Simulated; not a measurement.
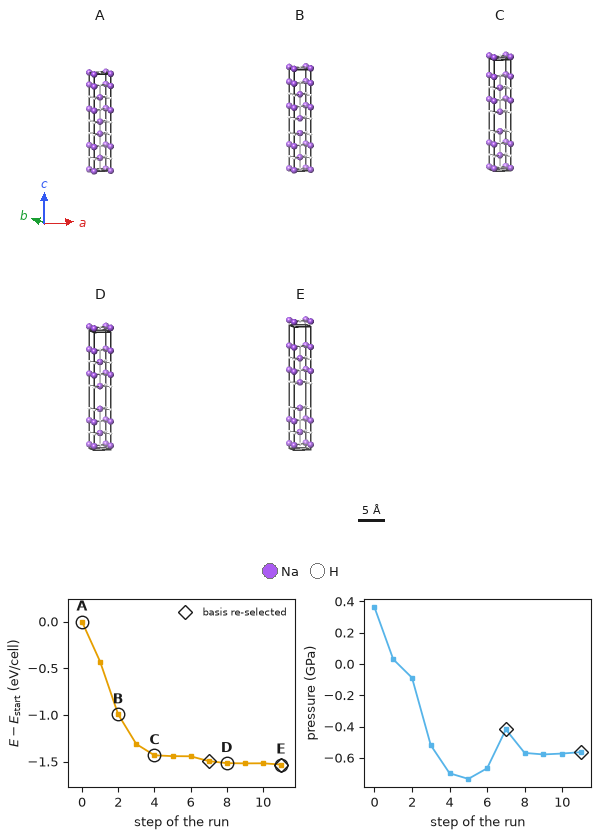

Frames of a relaxation of an interface cell of composition NaH, marked on the history of the run. A ball-and-stick model of the cell of the calculation, seen slightly off an axis.

Case: antiphase boundary on (0 0 1), species swapped.

These are results of DFT PBE, scalar-relativistic, plane waves, PAW, not measurements. Set-up: plane-wave cutoff 420 eV; k-point mesh 8 × 8 × 2; occupations gaussian; smearing width 0.05 eV; no spin polarisation; cell relaxed at fixed a, b, alpha, beta, gamma; force threshold 0.02 eV/Å; at most 45 steps.

Q: Describe the path.

A: The largest moves relative to the cell, 1.01 Å, are those of Na atoms. By element the largest moves are Na 1.01 Å, H 0.99 Å. The drawn cell changes as follows: a = b unchanged at 3.417 Å, c 19.328 → 24.585 Å (+27.2 %); the volume changes by +27.2 %. Near-neighbour distances that change, for instance: Na–Na 2.416 → 5.087 Å, H–Na 2.416 → 2.397 Å. Near contacts open: Na–Na (2.42 → 5.09 Å). Over 9 accepted moves (11 points after the start) the energy falls by 1.531 eV per cell of the calculation. Largest force component: 1.1 eV/Å at the start, 0.01 eV/Å at the end. The pressure goes from 0.36 to −0.56 GPa. At 2 points the geometry stayed and the basis and grid were re-selected for the new cell (energy shift of 51.6 meV per cell of the calculation at most each time). Cost: 69 s on 2 threads of Intel(R) Xeon(R) 6975P-C (Granite Rapids), on a shared host, peak memory 0.78 GiB. Energy changes below include the shifts from bases selected anew. From step 0 to 2: H atoms move most (0.27 Å), volume +4.6 %, energy −0.994 eV per cell of the calculation. From step 2 to 4: Na atoms move most (0.34 Å), volume +9.6 %, energy −0.438 eV per cell of the calculation. From step 4 to 8: Na atoms move most (0.21 Å), volume +6.1 %, energy −84.2 meV per cell of the calculation. From step 8 to 11: Na and H atoms move most (0.16 Å), volume +4.6 %, energy −15.4 meV per cell of the calculation.

| step | E − E(0), meV/atom | largest force component, eV/Å | pressure, GPa | volume, Å³/atom | note |
| --- | --- | --- | --- | --- | --- |
| 0 | 0.00 | 1.1365 | 0.36 | 14.103 |  |
| 1 | -26.75 | 1.0657 | 0.03 | 14.411 |  |
| 2 | -62.13 | 0.5027 | -0.09 | 14.754 |  |
| 3 | -81.97 | 0.2422 | -0.52 | 15.459 |  |
| 4 | -89.48 | 0.0643 | -0.70 | 16.164 |  |
| 5 | -90.05 | 0.0212 | -0.73 | 16.379 |  |
| 6 | -90.15 | 0.0044 | -0.67 | 16.444 |  |
| 7 | -93.38 | 0.0042 | -0.42 | 16.444 | same geometry, new basis |
| 8 | -94.74 | 0.0141 | -0.57 | 17.149 |  |
| 9 | -94.89 | 0.0131 | -0.58 | 17.826 |  |
| 10 | -94.84 | 0.0104 | -0.57 | 17.939 |  |
| 11 | -95.71 | 0.0102 | -0.56 | 17.939 | same geometry, new basis |
